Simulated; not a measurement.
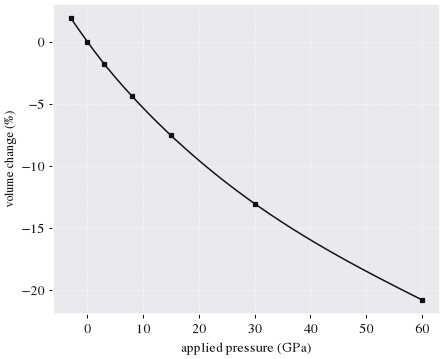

Computed with an electronic-structure code: volume, enthalpy and cell of a crystal along a series of hydrostatic pressures at zero temperature, keeping its symmetry; changes are against the given cell; the k mesh follows the cell and the gap; plane waves with PAW datasets, Γ-centred k mesh. Level: PBEsol, no spin polarisation.

```
                        setting     value
                    wave cutoff    420 eV
                    occupations  Gaussian
        k mesh at zero pressure     8×8×8
smearing width at zero pressure    0.1 eV
```

Starting cell:
```
CELL_PARAMETERS angstrom
4.14080 0.00000 0.00000
0.00000 4.14080 0.00000
0.00000 0.00000 4.14080
ATOMIC_POSITIONS crystal
Ti 0.50000 0.50000 0.00000
Ti 0.50000 0.00000 0.50000
Ti 0.00000 0.50000 0.50000
Al 0.00000 0.00000 0.00000
C 0.50000 0.50000 0.50000
```

Caption: Volume change against applied pressure for Ti₃AlC, space group Pm-3m (No. 221).

The volume change falls from 1.92 % at applied pressure −3 GPa to −20.80 % at 60 GPa. The solid is metallic at every point.

Run times: 7 timed runs behind this (inputs of 5 atoms) needed 8.4 to 21 s of wall time each (median 14 s), on 1 to 2 threads of Arm Neoverse V2 or Intel Xeon Platinum 8375C (Ice Lake). Of these: PBEsol cell relaxation, 8.4 s on 2 threads. The hosts were shared, and the program was a development build.
